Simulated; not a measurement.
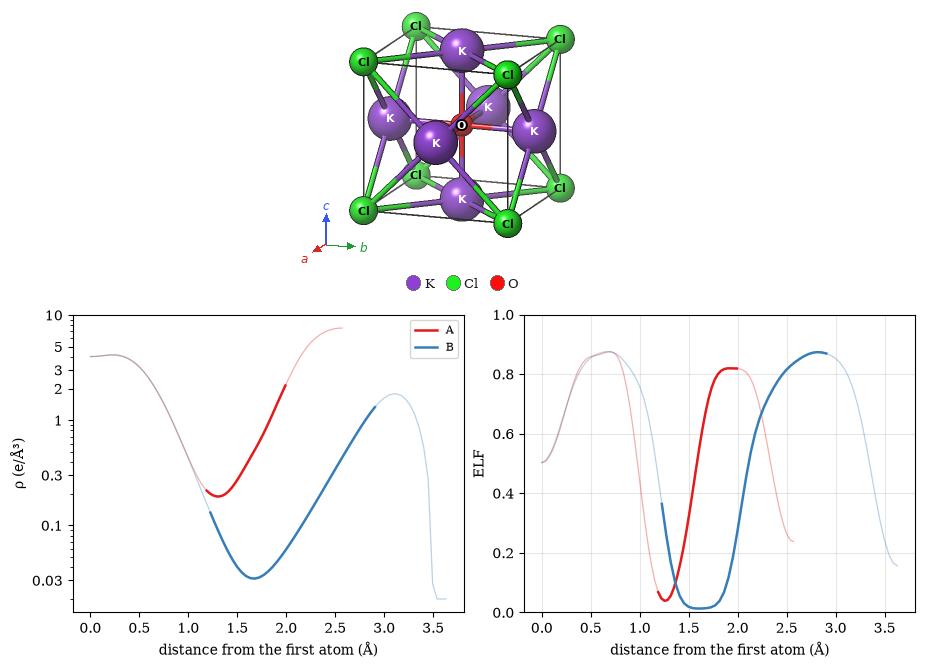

*K$_{3}$ClO. Valence charge density (pseudo) and electron localisation function along straight lines between neighbouring atoms. Thin, pale parts lie inside the atomic spheres. The structure is drawn too.*

Space group Pm-3m; a structure from a database of computed crystals, not necessarily the ambient phase; started from the database structure prototype, which need not be the ambient phase.

Level of theory: DFT, r2SCAN, plane waves, PAW.

In a PAW calculation such maps are meaningful between the atoms, not at the nuclei.

> Which curve belongs to which contact (K–Cl and K–O)? The first atom named is at distance zero.

Curve A: K–O (2.57 Å): the density is about 0.19 e/Å³ at the midpoint; the ELF is about 0.05 at the midpoint: a largely ionic contact. Curve B: K–Cl (3.63 Å): the density is about 0.04 e/Å³ at the midpoint; the ELF is about 0.05 at the midpoint (an ionic contact with no shared pair).

The r2SCAN single point behind this (5 atoms in its input) needed 37 s (wall time) on 4 threads of Arm Neoverse N1, with a peak memory of 0.76 GiB. The host was shared, so the time is rough. The program was a development build.
